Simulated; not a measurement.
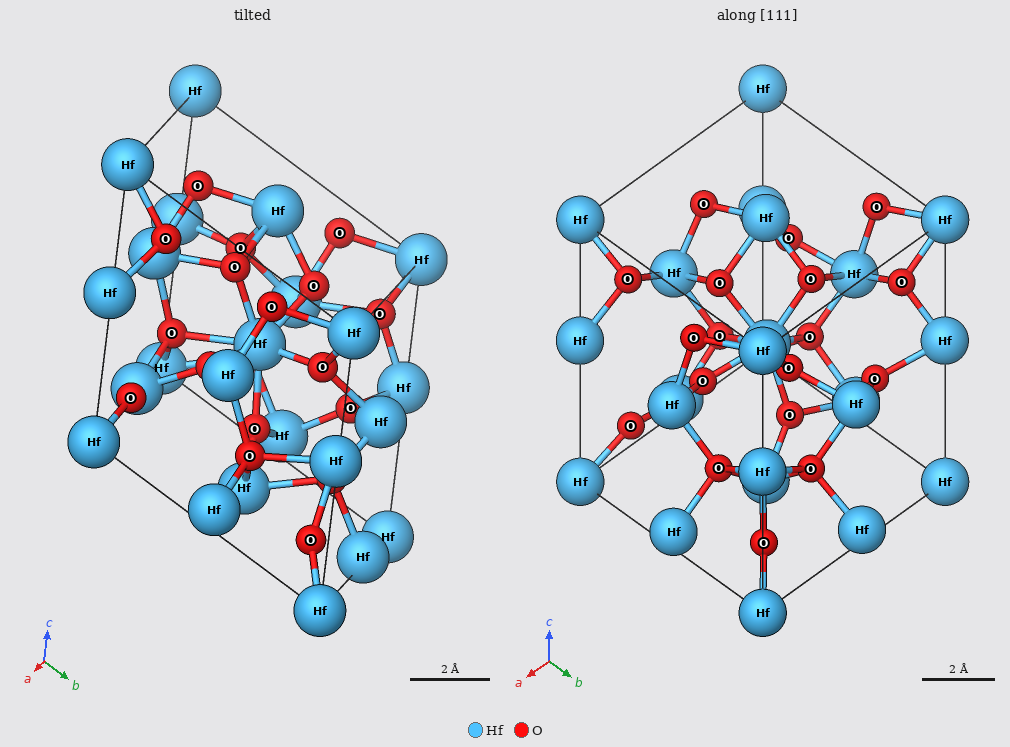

A ball-and-stick picture of a crystal structure, seen slightly off an axis and along [111]. One simulation cell is outlined, and atoms on its boundary appear in each equivalent place.

- Its composition is Hf₈O₁₇.
- The space group is P1: only translations remain.
- The cell comprises 1 formula unit: 8 Hf, 17 O.

Starting structure: a structure listed in the Materials Project, repeated into a supercell with a point defect put in. The atoms were relaxed in a fixed cell with DFT PBE, scalar-relativistic, plane waves, PAW.

The PBE relaxation behind this (25 atoms in its input) took 2.1 min of wall time on 4 threads of Intel Xeon 6975P-C (Granite Rapids), with a peak memory of 1.4 GiB. The host was shared, so the time is rough. The program was a development build.
